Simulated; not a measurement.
Read the following structure.

```yaml
crystal:
  lattice:
    - [3.18165, 0.00000, 0.00000]
    - [-1.59083, 2.75539, 0.00000]
    - [0.00000, 0.00000, 35.31220]
  atoms:
    - { symbol: W, position: [0.66667, 0.33333, 0.40753] }
    - { symbol: W, position: [0.66667, 0.33333, 0.77751] }
    - { symbol: W, position: [0.33333, 0.66667, 0.22249] }
    - { symbol: W, position: [0.33333, 0.66667, 0.59247] }
    - { symbol: S, position: [0.66667, 0.33333, 0.17834] }
    - { symbol: S, position: [0.66667, 0.33333, 0.54831] }
    - { symbol: S, position: [0.33333, 0.66667, 0.36337] }
    - { symbol: S, position: [0.33333, 0.66667, 0.73334] }
    - { symbol: S, position: [0.66667, 0.33333, 0.26666] }
    - { symbol: S, position: [0.66667, 0.33333, 0.63663] }
    - { symbol: S, position: [0.33333, 0.66667, 0.45169] }
    - { symbol: S, position: [0.33333, 0.66667, 0.82166] }
```

**Before looking at a picture, describe the arrangement of atoms.**

The material is WS2. Counting shared atoms by their share gives 4 W, 8 S, or 12 atoms. The polyhedra are WS6 trigonal prisms; they share edges. W is surrounded by six S in a trigonal prismatic arrangement at 2.41 Å. Each S has three W in a trigonal pyramidal arrangement at 2.41 Å. Some metal-metal contacts may not be counted. The contacts within bonding distance build WS2 layers parallel to (001).

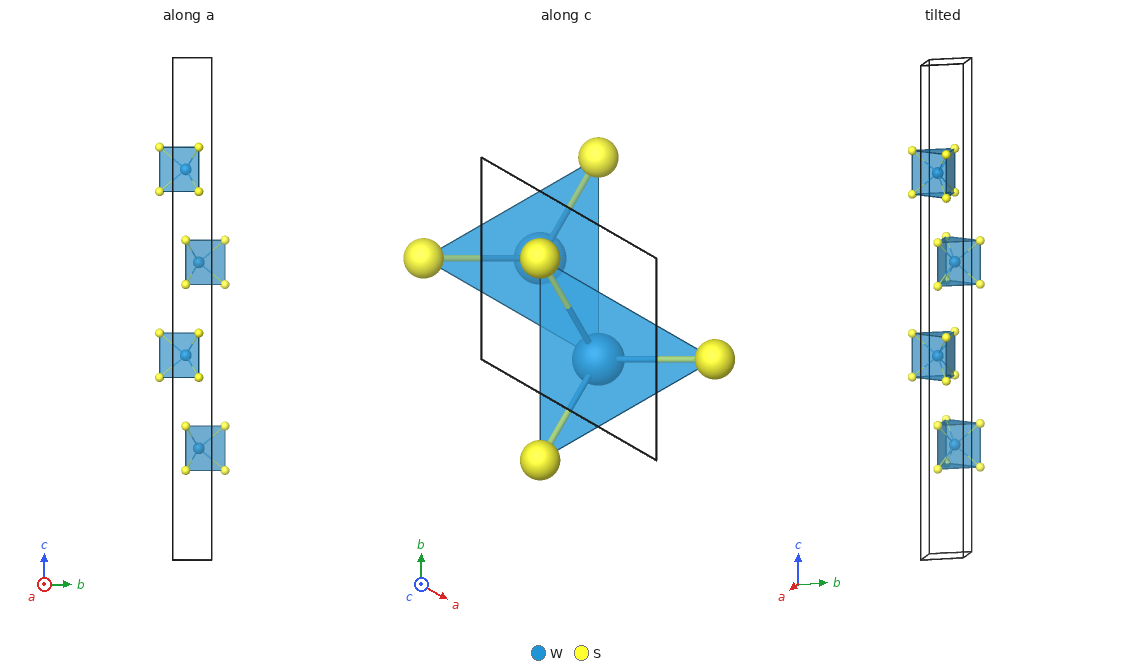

Polyhedral drawing of the structure, looking along the a axis, along the c axis and slightly off an axis. Lines trace the edges of the simulation cell. A few atoms beyond the faces are included. Colours: tungsten blue, sulfur yellow.

The cell started as a structure listed in the Materials Project. Earlier steps of the study, as a rule a relaxation of our own, may have changed the cell and positions, so they can lie some per cent off the listed ones. An electronic-structure calculation with the program was run on it.

The run behind this (12 atoms in its input, 3 SCF iterations) took 82 s (wall time) on 2 threads of AMD EPYC (Zen 3), with a peak memory of 1.3 GiB. Command: `dft run input.yaml --threads 2 --pin off --max-ram 5120MiB --backend cpu --events-out ev --progress --plain --runs-dir out`. The host was shared, and the program was a development build.
